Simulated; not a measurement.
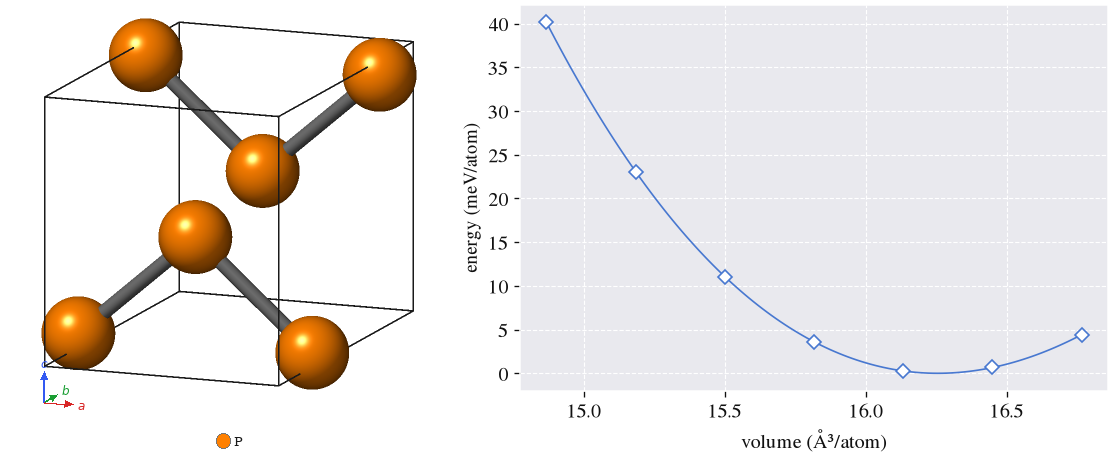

Plotted: energy against volume for P, space group Imma (No. 74). The conventional cell is drawn beside the plot.

The given structure:
```
P
1.0
    -1.69151    2.51517    1.85894
     1.69151   -2.51517    1.85894
     1.69151    2.51517   -1.85894
P
2
Cartesian
  1.6915 1.2576 1.6607
  0.0000 1.2576 0.1982
```

Calculation: plane-wave DFT, no spin polarisation; energies at scaled volumes of the given cell, shape and fractions fixed, counted from the fit's minimum, third-order Birch-Murnaghan fit. Level: PBE.

k mesh 11×11×11; occupations Fermi–Dirac; smearing width 0.05 eV; potentials built-in PAW; wave cutoff 420 eV; density cutoff 1680 eV.

From this curve and the settings, what does the calculation give for the pressure at the same points?

The pressure falls from 9.99 GPa at volume 14.87 Å³/atom to −2.69 GPa at 16.77 Å³/atom, and changes sign near 16.26 Å³/atom.

```
volume (Å³/atom)  pressure (GPa)
           14.87            9.99
           15.18            7.32
           15.50            4.89
           15.82            2.70
           16.13            0.71
           16.45           -1.08
           16.77           -2.69
```

Note: the atomic fractions, and in a volume scan the shape, are frozen while scaling, which makes layered, chain and framework solids too stiff.

Time and hardware: the PBE equation of state behind this (2 atoms in its input) took 13 s of wall time on 2 threads of AMD EPYC 7R43 (Zen 3). The host was shared with other jobs. The program was a development build.
